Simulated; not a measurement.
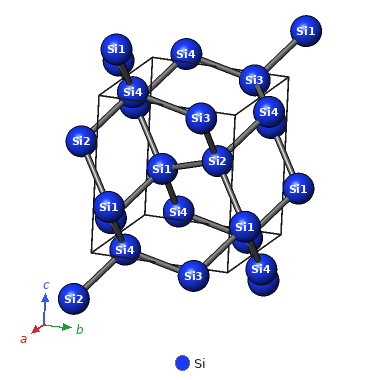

The system is Si (I4/mmm, No. 139; 4 atoms in the cell); the picture shows the reference structure. The energy is mapped over two homogeneous strains (x along [1 0 0], y along [0 1 0], z along [0 0 1] of the conventional cell). Coordinates scanned: (1) engineering shear strain xy; (2) equal normal strain along x and y. Nothing is relaxed (fractional coordinates fixed). The grid has 7 × 7 points; 28 points were computed and 21 follow by symmetry. Points are written as (first, second). All energies are given in meV/atom relative to the lowest grid point. The band gap closes in part of the range. Computed with DFT PBEsol, scalar-relativistic, plane waves, PAW. Settings: cutoff 420 eV, k-mesh 10×10×10, gaussian smearing 0.03 eV, no spin polarisation.

Its coordinates:

```yaml
crystal:
  lattice:
    - [-3.32219, 3.32219, 1.91868]
    - [3.32219, -3.32219, 1.91868]
    - [3.32219, 3.32219, -1.91868]
  atoms:
    - { symbol: Si, position: [0.17873, 0.17873, 0.35746] }
    - { symbol: Si, position: [0.82127, 0.82127, 0.64254] }
    - { symbol: Si, position: [0.17873, 0.82127, 0.00000] }
    - { symbol: Si, position: [0.82127, 0.17873, 0.00000] }
```

Range: engineering shear strain xy from −14.0 to 14.0 %; equal normal strain along x and y from −15 to 15 %.

Q: Predict the map.

A: The lowest grid point is at (0.0 %, 0 %). It is the only kind of minimum in the scanned range. The highest grid point, (0.0 %, −15 %), lies 1007 meV/atom above the lowest.

```csv
"second ↓, first →",−14.0,−9.3,−4.7,0.0,4.7,9.3,14.0
15,486,465,452,447,452,465,486
10,271,247,232,227,232,247,271
5,111,86,70,65,70,86,111
0,44,20,5,0,5,20,44
−5,114,97,88,86,88,97,114
−10,389,387,389,391,389,387,389
−15,962,983,1000,1007,1000,983,962
```

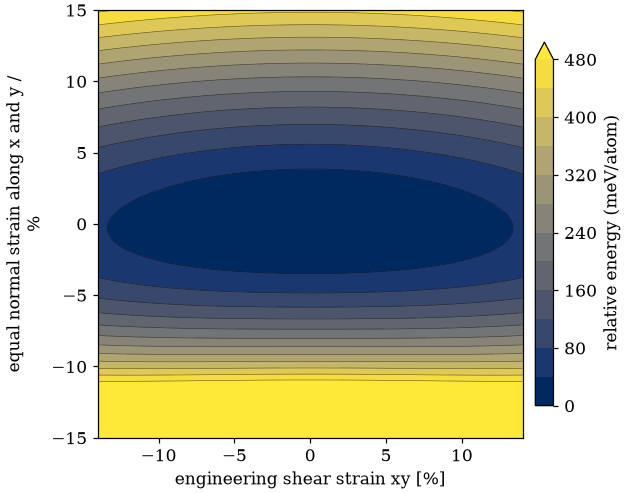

The picture shows filled contours, one colour for all values above the top of the scale. Between grid points the surface is interpolated.

The whole map (28 points run) took 5 min on 1 thread of Intel(R) Xeon(R) Platinum 8375C CPU @ 2.90GHz (Ice Lake) (shared host).

PAW datasets: the set soft_1.
